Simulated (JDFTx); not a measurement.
**Single-point calculation, with input and output: GaSb (part 2 of 2)**

The same run, continued: GaSb (F-43m, 2 atoms in the cell); Kohn-Sham DFT of a periodic cell, PBE0, PseudoDojo-SR-PBE-0.5-standard (JDFTx 1.7.0 (patched build)); cutoff 1088.45 eV, 2×2×2 k-mesh, fermi-dirac of 0.05 eV. The structure derives from an entry of the Crystallography Open Database. The run did not end well. The settings are looser than a standard set-up, so the numbers are not reference values.

Geometry of the input (Å; fractional positions):
```
0.0000  3.0590  3.0590
3.0590  0.0000  3.0590
3.0590  3.0590  0.0000
Sb 0.7500  0.7500  0.7500
Ga 0.0000  0.0000  0.0000
```

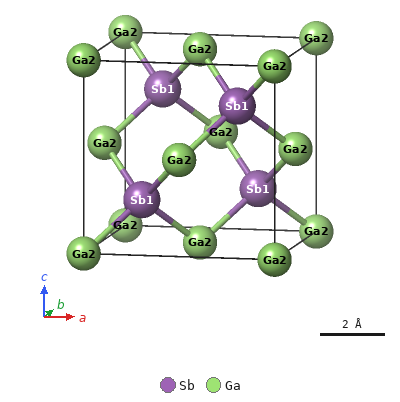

The input geometry (ball-and-stick view of the cell 4 times as large as that of the calculation, set on its symmetry axes, seen slightly off an axis; atoms are numbered from 1 in the order of the input). An atom can appear more than once, as a periodic image.

### Output, continued
```
	FillingsUpdate:  mu: +0.309686836  nElectrons: 28.000000
SCF: Cycle: 44   F: -146.553643733428629   dF: -4.352e-09   |Residual|: 1.172e-07   |deigs|: 1.417e-05
	FillingsUpdate:  mu: +0.309686836  nElectrons: 28.000000
SCF: Cycle: 45   F: -146.553643730410499   dF: +3.018e-09   |Residual|: 1.609e-07   |deigs|: 1.539e-05
	FillingsUpdate:  mu: +0.309686837  nElectrons: 28.000000
SCF: Cycle: 46   F: -146.553643733624568   dF: -3.214e-09   |Residual|: 1.249e-07   |deigs|: 1.479e-05
	FillingsUpdate:  mu: +0.309686836  nElectrons: 28.000000
SCF: Cycle: 47   F: -146.553643730571196   dF: +3.053e-09   |Residual|: 1.806e-07   |deigs|: 1.182e-05
	FillingsUpdate:  mu: +0.309686836  nElectrons: 28.000000
SCF: Cycle: 48   F: -146.553643732979253   dF: -2.408e-09   |Residual|: 1.489e-07   |deigs|: 1.350e-05
	FillingsUpdate:  mu: +0.309686835  nElectrons: 28.000000
SCF: Cycle: 49   F: -146.553643730988142   dF: +1.991e-09   |Residual|: 1.729e-07   |deigs|: 1.400e-05
	FillingsUpdate:  mu: +0.309686835  nElectrons: 28.000000
SCF: Cycle: 50   F: -146.553643732794512   dF: -1.806e-09   |Residual|: 1.386e-07   |deigs|: 1.001e-05
	FillingsUpdate:  mu: +0.309686835  nElectrons: 28.000000
SCF: Cycle: 51   F: -146.553643731262866   dF: +1.532e-09   |Residual|: 1.390e-07   |deigs|: 7.614e-06
	FillingsUpdate:  mu: +0.309686836  nElectrons: 28.000000
SCF: Cycle: 52   F: -146.553643731400683   dF: -1.378e-10   |Residual|: 1.628e-07   |deigs|: 6.539e-06
	FillingsUpdate:  mu: +0.309686835  nElectrons: 28.000000
SCF: Cycle: 53   F: -146.553643730607860   dF: +7.928e-10   |Residual|: 1.665e-07   |deigs|: 9.576e-06
	FillingsUpdate:  mu: +0.309686835  nElectrons: 28.000000
SCF: Cycle: 54   F: -146.553643731867368   dF: -1.260e-09   |Residual|: 1.361e-07   |deigs|: 8.289e-06
	FillingsUpdate:  mu: +0.309686835  nElectrons: 28.000000
SCF: Cycle: 55   F: -146.553643731076789   dF: +7.906e-10   |Residual|: 1.314e-07   |deigs|: 6.478e-06
	FillingsUpdate:  mu: +0.309686835  nElectrons: 28.000000
SCF: Cycle: 56   F: -146.553643732355653   dF: -1.279e-09   |Residual|: 1.146e-07   |deigs|: 6.522e-06
	FillingsUpdate:  mu: +0.309686835  nElectrons: 28.000000
SCF: Cycle: 57   F: -146.553643731546117   dF: +8.095e-10   |Residual|: 1.105e-07   |deigs|: 5.959e-06
	FillingsUpdate:  mu: +0.309686835  nElectrons: 28.000000
SCF: Cycle: 58   F: -146.553643732513763   dF: -9.676e-10   |Residual|: 8.892e-08   |deigs|: 5.908e-06
	FillingsUpdate:  mu: +0.309686835  nElectrons: 28.000000
SCF: Cycle: 59   F: -146.553643732028178   dF: +4.856e-10   |Residual|: 8.634e-08   |deigs|: 5.952e-06
SCF: Converged (|Residual|<1.000000e-07 for 2 iters).

	FillingsUpdate:  mu: +0.309686835  nElectrons: 28.000000
VxxLoop: Iter:  0   F: -146.553643732028178   dF: -4.279e-02
Constructing ACE exchange operator ... done.

	FillingsUpdate:  mu: +0.311887718  nElectrons: 28.000000
SCF: Cycle:  0   F: -146.555412200565115   dF: -1.768e-03   |Residual|: 5.811e-03   |deigs|: 2.701e-03
	FillingsUpdate:  mu: +0.311887542  nElectrons: 28.000000
SCF: Cycle:  1   F: -146.555426486626686   dF: -1.429e-05   |Residual|: 5.880e-03   |deigs|: 1.768e-05
	FillingsUpdate:  mu: +0.311887482  nElectrons: 28.000000
[... 23 further cycles ...]
SCF: Cycle: 25   F: -146.555356586349859   dF: -9.605e-08   |Residual|: 2.054e-06   |deigs|: 1.106e-06
	FillingsUpdate:  mu: +0.312269944  nElectrons: 28.000000
SCF: Cycle: 26   F: -146.555356610378084   dF: -2.403e-08   |Residual|: 1.648e-06   |deigs|: 1.659e-07
SCF: Converged (|Delta E|<1.000000e-07 for 2 iters).

	FillingsUpdate:  mu: +0.312269944  nElectrons: 28.000000
VxxLoop: Iter:  1   F: -146.555356610378084   dF: -1.713e-03
Constructing ACE exchange operator ... done.

	FillingsUpdate:  mu: +0.313232840  nElectrons: 28.000000
SCF: Cycle:  0   F: -146.555978865315012   dF: -6.223e-04   |Residual|: 5.228e-04   |deigs|: 3.092e-04
	FillingsUpdate:  mu: +0.313233069  nElectrons: 28.000000
SCF: Cycle:  1   F: -146.555979261581712   dF: -3.963e-07   |Residual|: 5.308e-04   |deigs|: 8.338e-06
	FillingsUpdate:  mu: +0.313233073  nElectrons: 28.000000
[... 24 further cycles ...]
SCF: Cycle: 26   F: -146.555974437184773   dF: -1.940e-10   |Residual|: 9.938e-07   |deigs|: 2.986e-07
	FillingsUpdate:  mu: +0.313259547  nElectrons: 28.000000
SCF: Cycle: 27   F: -146.555974445791747   dF: -8.607e-09   |Residual|: 5.081e-07   |deigs|: 2.835e-07
SCF: Converged (|Delta E|<1.000000e-07 for 2 iters).

	FillingsUpdate:  mu: +0.313259547  nElectrons: 28.000000
VxxLoop: Iter:  2   F: -146.555974445791747   dF: -6.178e-04
Constructing ACE exchange operator ... done.

	FillingsUpdate:  mu: +0.313303484  nElectrons: 28.000000
SCF: Cycle:  0   F: -146.556017902744259   dF: -4.346e-05   |Residual|: 1.023e-04   |deigs|: 4.056e-05
	FillingsUpdate:  mu: +0.313303592  nElectrons: 28.000000
SCF: Cycle:  1   F: -146.556017871923615   dF: +3.082e-08   |Residual|: 1.026e-04   |deigs|: 3.946e-06
	FillingsUpdate:  mu: +0.313303555  nElectrons: 28.000000
[... 6 further cycles ...]
SCF: Cycle:  8   F: -146.556017573220089   dF: -3.184e-09   |Residual|: 1.125e-04   |deigs|: 1.387e-06
	FillingsUpdate:  mu: +0.313303518  nElectrons: 28.000000
SCF: Cycle:  9   F: -146.556017576157387   dF: -2.937e-09   |Residual|: 1.128e-04   |deigs|: 1.146e-06
SCF: Converged (|Delta E|<1.000000e-07 for 2 iters).

	FillingsUpdate:  mu: +0.313303518  nElectrons: 28.000000
VxxLoop: Iter:  3   F: -146.556017576157387   dF: -4.313e-05
Constructing ACE exchange operator ... done.

	FillingsUpdate:  mu: +0.313310114  nElectrons: 28.000000
SCF: Cycle:  0   F: -146.556024827337552   dF: -7.251e-06   |Residual|: 4.601e-05   |deigs|: 8.594e-06
	FillingsUpdate:  mu: +0.313306985  nElectrons: 28.000000
SCF: Cycle:  1   F: -146.556024385823832   dF: +4.415e-07   |Residual|: 4.562e-05   |deigs|: 7.226e-06
	FillingsUpdate:  mu: +0.313305767  nElectrons: 28.000000
[... 10 further cycles ...]
SCF: Cycle: 12   F: -146.556024312836371   dF: -1.879e-09   |Residual|: 4.524e-07   |deigs|: 7.450e-07
	FillingsUpdate:  mu: +0.313310755  nElectrons: 28.000000
SCF: Cycle: 13   F: -146.556024314186232   dF: -1.350e-09   |Residual|: 5.059e-07   |deigs|: 6.002e-07
SCF: Converged (|Delta E|<1.000000e-07 for 2 iters).

	FillingsUpdate:  mu: +0.313310755  nElectrons: 28.000000
VxxLoop: Iter:  4   F: -146.556024314186232   dF: -6.738e-06
Constructing ACE exchange operator ... done.

	FillingsUpdate:  mu: +0.313314739  nElectrons: 28.000000
SCF: Cycle:  0   F: -146.556029632692031   dF: -5.319e-06   |Residual|: 1.665e-05   |deigs|: 6.638e-06
	FillingsUpdate:  mu: +0.313314712  nElectrons: 28.000000
SCF: Cycle:  1   F: -146.556029635727413   dF: -3.035e-09   |Residual|: 1.590e-05   |deigs|: 1.711e-06
	FillingsUpdate:  mu: +0.313314751  nElectrons: 28.000000
[... 10 further cycles ...]
SCF: Cycle: 12   F: -146.556029165434097   dF: -8.551e-08   |Residual|: 4.960e-06   |deigs|: 1.261e-06
	FillingsUpdate:  mu: +0.313314020  nElectrons: 28.000000
SCF: Cycle: 13   F: -146.556029180800863   dF: -1.537e-08   |Residual|: 3.008e-06   |deigs|: 4.066e-07
SCF: Converged (|Delta E|<1.000000e-07 for 2 iters).

	FillingsUpdate:  mu: +0.313314020  nElectrons: 28.000000
VxxLoop: Iter:  5   F: -146.556029180800863   dF: -4.867e-06
Constructing ACE exchange operator ... done.

	FillingsUpdate:  mu: +0.313316064  nElectrons: 28.000000
SCF: Cycle:  0   F: -146.556031118103704   dF: -1.937e-06   |Residual|: 8.038e-06   |deigs|: 7.993e-06
	FillingsUpdate:  mu: +0.313315608  nElectrons: 28.000000
SCF: Cycle:  1   F: -146.556031074735984   dF: +4.337e-08   |Residual|: 3.901e-06   |deigs|: 3.240e-06
	FillingsUpdate:  mu: +0.313315209  nElectrons: 28.000000
[... 3 further cycles ...]
SCF: Cycle:  5   F: -146.556030966146210   dF: -3.612e-09   |Residual|: 4.435e-06   |deigs|: 6.563e-07
	FillingsUpdate:  mu: +0.313315519  nElectrons: 28.000000
SCF: Cycle:  6   F: -146.556031038965500   dF: -7.282e-08   |Residual|: 1.842e-06   |deigs|: 1.232e-06
SCF: Converged (|Delta E|<1.000000e-07 for 2 iters).

	FillingsUpdate:  mu: +0.313315519  nElectrons: 28.000000
VxxLoop: Iter:  6   F: -146.556031038965500   dF: -1.858e-06
Constructing ACE exchange operator ... done.

	FillingsUpdate:  mu: +0.313316428  nElectrons: 28.000000
SCF: Cycle:  0   F: -146.556031717531340   dF: -6.786e-07   |Residual|: 3.866e-06   |deigs|: 3.085e-06
	FillingsUpdate:  mu: +0.313316324  nElectrons: 28.000000
SCF: Cycle:  1   F: -146.556031718521012   dF: -9.897e-10   |Residual|: 2.158e-06   |deigs|: 1.042e-06
	FillingsUpdate:  mu: +0.313316185  nElectrons: 28.000000
SCF: Cycle:  2   F: -146.556031687584380   dF: +3.094e-08   |Residual|: 4.204e-07   |deigs|: 1.334e-06
	FillingsUpdate:  mu: +0.313316217  nElectrons: 28.000000
SCF: Cycle:  3   F: -146.556031691802048   dF: -4.218e-09   |Residual|: 3.757e-07   |deigs|: 7.246e-07
	FillingsUpdate:  mu: +0.313316247  nElectrons: 28.000000
SCF: Cycle:  4   F: -146.556031698946327   dF: -7.144e-09   |Residual|: 7.523e-07   |deigs|: 5.576e-07
SCF: Converged (|Delta E|<1.000000e-07 for 2 iters).

	FillingsUpdate:  mu: +0.313316247  nElectrons: 28.000000
VxxLoop: Iter:  7   F: -146.556031698946327   dF: -6.600e-07
Constructing ACE exchange operator ... done.

	FillingsUpdate:  mu: +0.313316547  nElectrons: 28.000000
SCF: Cycle:  0   F: -146.556031998809118   dF: -2.999e-07   |Residual|: 1.389e-06   |deigs|: 1.046e-06
	FillingsUpdate:  mu: +0.313316556  nElectrons: 28.000000
SCF: Cycle:  1   F: -146.556031992393031   dF: +6.416e-09   |Residual|: 1.480e-06   |deigs|: 1.057e-06
	FillingsUpdate:  mu: +0.313316448  nElectrons: 28.000000
[... 3 further cycles ...]
SCF: Cycle:  5   F: -146.556031969135859   dF: -1.124e-09   |Residual|: 2.004e-07   |deigs|: 4.557e-07
	FillingsUpdate:  mu: +0.313316485  nElectrons: 28.000000
SCF: Cycle:  6   F: -146.556031969627810   dF: -4.920e-10   |Residual|: 2.670e-08   |deigs|: 4.521e-07
SCF: Converged (|Delta E|<1.000000e-07 for 2 iters).

	FillingsUpdate:  mu: +0.313316485  nElectrons: 28.000000
VxxLoop: Iter:  8   F: -146.556031969627810   dF: -2.707e-07
Constructing ACE exchange operator ... done.

	FillingsUpdate:  mu: +0.313316638  nElectrons: 28.000000
SCF: Cycle:  0   F: -146.556032118686545   dF: -1.491e-07   |Residual|: 6.568e-07   |deigs|: 1.402e-06
	FillingsUpdate:  mu: +0.313316614  nElectrons: 28.000000
SCF: Cycle:  1   F: -146.556032116346898   dF: +2.340e-09   |Residual|: 1.562e-07   |deigs|: 5.606e-07
	FillingsUpdate:  mu: +0.313316618  nElectrons: 28.000000
[... 3 further cycles ...]
SCF: Cycle:  5   F: -146.556032115020827   dF: -4.765e-10   |Residual|: 4.268e-07   |deigs|: 3.860e-07
	FillingsUpdate:  mu: +0.313316625  nElectrons: 28.000000
SCF: Cycle:  6   F: -146.556032115072497   dF: -5.167e-11   |Residual|: 4.522e-07   |deigs|: 2.354e-07
SCF: Converged (|Delta E|<1.000000e-07 for 2 iters).

	FillingsUpdate:  mu: +0.313316625  nElectrons: 28.000000
VxxLoop: Iter:  9   F: -146.556032115072497   dF: -1.454e-07
Constructing ACE exchange operator ... done.

	FillingsUpdate:  mu: +0.313316661  nElectrons: 28.000000
SCF: Cycle:  0   F: -146.556032173369715   dF: -5.830e-08   |Residual|: 2.571e-07   |deigs|: 8.604e-07
	FillingsUpdate:  mu: +0.313316668  nElectrons: 28.000000
SCF: Cycle:  1   F: -146.556032170522030   dF: +2.848e-09   |Residual|: 2.944e-07   |deigs|: 6.965e-07
	FillingsUpdate:  mu: +0.313316670  nElectrons: 28.000000
[... 7 further cycles ...]
SCF: Cycle:  9   F: -146.556032163474640   dF: +2.089e-11   |Residual|: 8.926e-08   |deigs|: 2.260e-07
	FillingsUpdate:  mu: +0.313316656  nElectrons: 28.000000
SCF: Cycle: 10   F: -146.556032163495956   dF: -2.132e-11   |Residual|: 7.433e-08   |deigs|: 1.513e-07
SCF: Converged (|Residual|<1.000000e-07 for 2 iters).

	FillingsUpdate:  mu: +0.313316656  nElectrons: 28.000000
VxxLoop: Iter: 10   F: -146.556032163495956   dF: -4.842e-08
Setting wave functions to eigenvectors of Hamiltonian
Converging empty states (this may take a while): |deigs|: 1.252e-05
Computing exact exchange ...
```

### What the run reported

| quantity | value |
| --- | --- |
| outcome | stopped at the time limit |
| space group (tolerance 0.01 Å) | F-43m (216) |
| electrons treated | 28 |
| Fermi energy | 8.526 eV |
| hardware | 1 thread of Intel Xeon @ 2.50GHz (Skylake/Cascade Lake), 32 GiB of memory available, shared host |

Settings chosen away from the usual ones: exact_exchange_share set to 0.1. The run was cut off by its time limit, so the output is incomplete. Points of doubt noted for this run: coarse mesh.
